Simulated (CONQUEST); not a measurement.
## Energy of BaH2 along an even scaling of the cell

System: BaH2 (P6₃/mmc, 12 atoms in the cell).
Method: Kohn-Sham DFT of a periodic cell, PBE, PseudoDojo NC PBE, no spin polarisation (CONQUEST 1.3).

The 7 runs differ only in the geometry, by an even scaling of the cell at fixed fractional positions. The structure derives from a Materials Project entry.

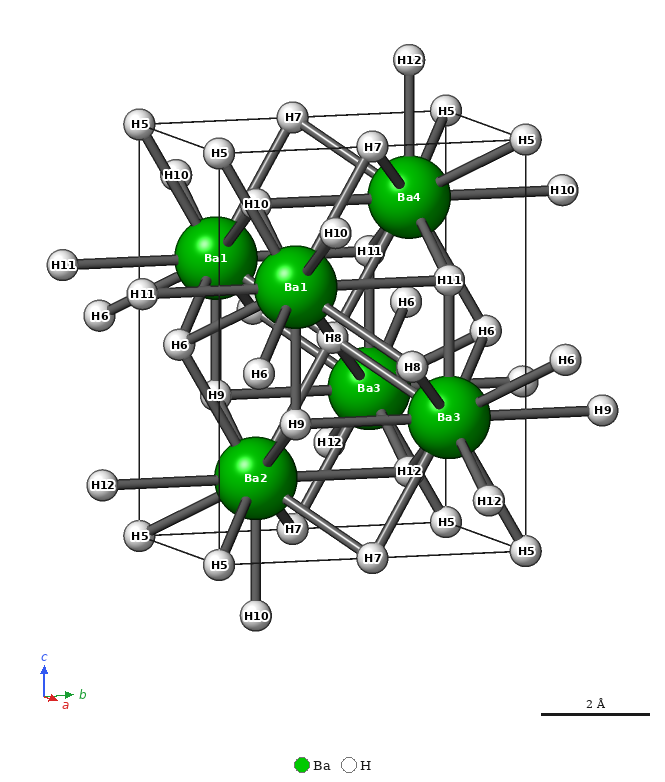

Figure 1. The structure of run 4 (ball-and-stick view of the cell of the calculation, seen slightly off an axis; bonded neighbours outside the cell are drawn too; atoms are numbered from 1 in the order of the input).

## Input of run 4
```
IO.Title BaH2
IO.Coordinates coords.dat
IO.FractionalAtomicCoords T
IO.Iprint 2
IO.Iprint_init 1
General.NumberOfSpecies 2
General.PseudopotentialType hamann
AtomMove.TypeOfRun static
AtomMove.FullStress T
Grid.PointsAlongX 48
Grid.PointsAlongY 60
Grid.PointsAlongZ 80
DM.SolutionMethod diagon
Diag.MPMesh T
Diag.GammaCentred T
Diag.MPMeshX 6
Diag.MPMeshY 5
Diag.MPMeshZ 4
Diag.kT 0.00183747
minE.SCTolerance 1e-6
SC.MaxIters 100
IO.AtomChargeOutput T
%block ChemicalSpeciesLabel
1 137.330 Ba
2 1.010 H
%endblock
```

Command:
```bash
OMP_NUM_THREADS=1 Conquest
```

Lattice vectors (Å) and fractional positions of run 4:
```
   4.462025    0.000000    0.000000
   0.000000    6.055293    0.000000
   0.000000    0.000000    7.728454
Ba  0.000000  0.250000  0.666667
Ba  0.500000  0.250000  0.166667
Ba  0.000000  0.750000  0.333333
Ba  0.500000  0.750000  0.833333
H   0.000000  0.000000  0.000000
H   0.500000  0.000000  0.500000
H   0.000000  0.500000  0.000000
H   0.500000  0.500000  0.500000
H   0.000000  0.250000  0.333333
H   0.500000  0.250000  0.833333
H   0.000000  0.750000  0.666667
H   0.500000  0.750000  0.166667
```

Run 2 has the same physical settings and fractional positions; its lattice vectors (Å) are:
```
   4.401720    0.000000    0.000000
   0.000000    5.973454    0.000000
   0.000000    0.000000    7.624003
```

## Results, with one run withheld

```csv
run,volume per atom (Å³),"free energy per atom, from the lowest run given (meV)",pressure (GPa),gap on the mesh (eV)
1,16.357,8.86,2.69,1.74
2,16.705,?,?,?
3,17.053,1.19,0.95,1.71
4,17.401,0.00,0.18,1.70
5,17.749,0.33,−0.47,1.69
6,18.097,2.00,−1.09,1.68
7,18.445,5.04,−1.71,1.67
```

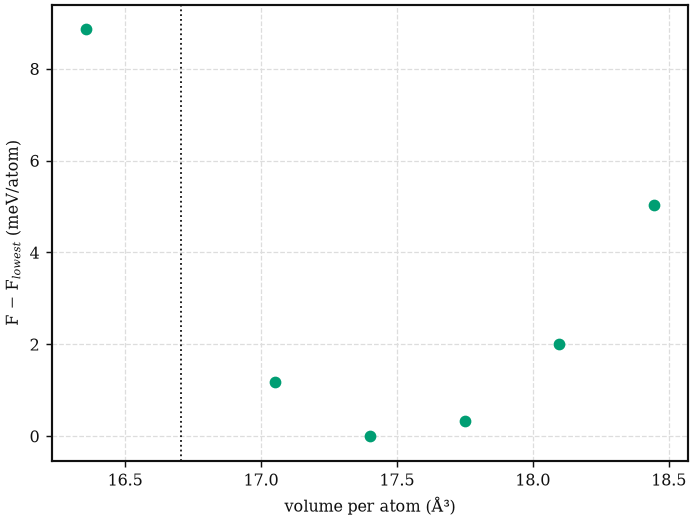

Figure 2. Free energy per atom of the runs given; the dotted line marks run 2.

Estimate the energy of run 2 from the others.

A cubic polynomial in V^(−2/3) (the Birch–Murnaghan form), fitted to the 6 runs given, misses them by at most 0.03 meV per atom. With x = V^(−2/3) − 0.14839 Å⁻², it reads F = −0.070193 + 9.0753 x + 1.9327e+05 x² − 2.2611e+05 x³ (meV per atom). At run 2 it gives 4.11 meV per atom, and the run itself gives 4.09. The slope of the fit gives a pressure −dF/dV of 1.75 GPa there, and the run prints 1.74 GPa. The fit has its minimum at 17.498 Å³ per atom, where V d²F/dV² gives 34.6 GPa. Cell shape and fractional positions are held, so this is the stiffness under even scaling; the relaxed bulk modulus wasn't computed. The gap on the mesh goes, without turning, from 1.74 eV in run 1 to 1.67 eV in run 7; run 2 has 1.73 eV. These are gaps of this functional on this mesh, which can miss the band edges; they aren't the measured gap.

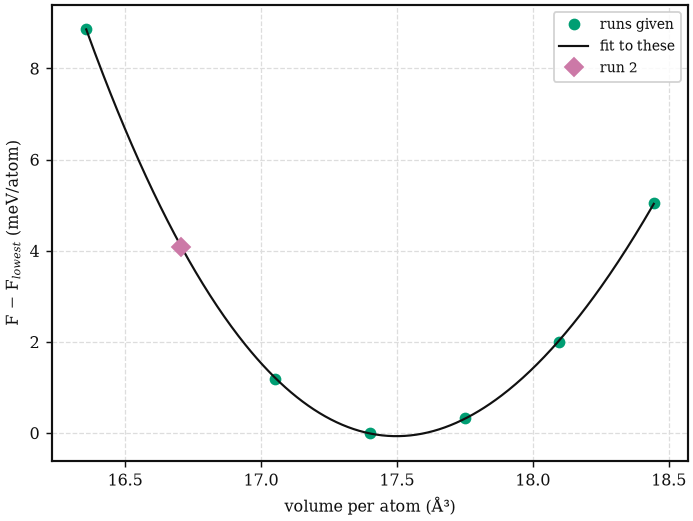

Figure 3. The fit and the withheld run.

## Some lines of the output (run 2)
```
[...]
      Using Fermi-Dirac smearing
          DFT Total Energy                 :      -117.111308142041125 Ha
          DFT Total Energy                 :      -117.188256305647585 Ha
          DFT Total Energy                 :      -117.190436376517013 Ha
          DFT Total Energy                 :      -117.190451946965425 Ha
          DFT Total Energy                 :      -117.190453770691818 Ha
          DFT Total Energy                 :      -117.190453800610697 Ha
          DFT Total Energy                 :      -117.190453808940788 Ha
      |* DFT total energy        =      -117.190453808940788 Ha
    force: Average pressure:      1.74308679 GPa
```

Notes: With a small basis of atomic orbitals these values can differ much from converged plane-wave results.

Run times: 7 timed runs behind this (PBE equation of state) took 90 s to 1.9 min of wall time each (median 1.7 min), on one thread of Intel Xeon 6985P-C (Granite Rapids). The hosts were shared with other jobs, which can slow a run.
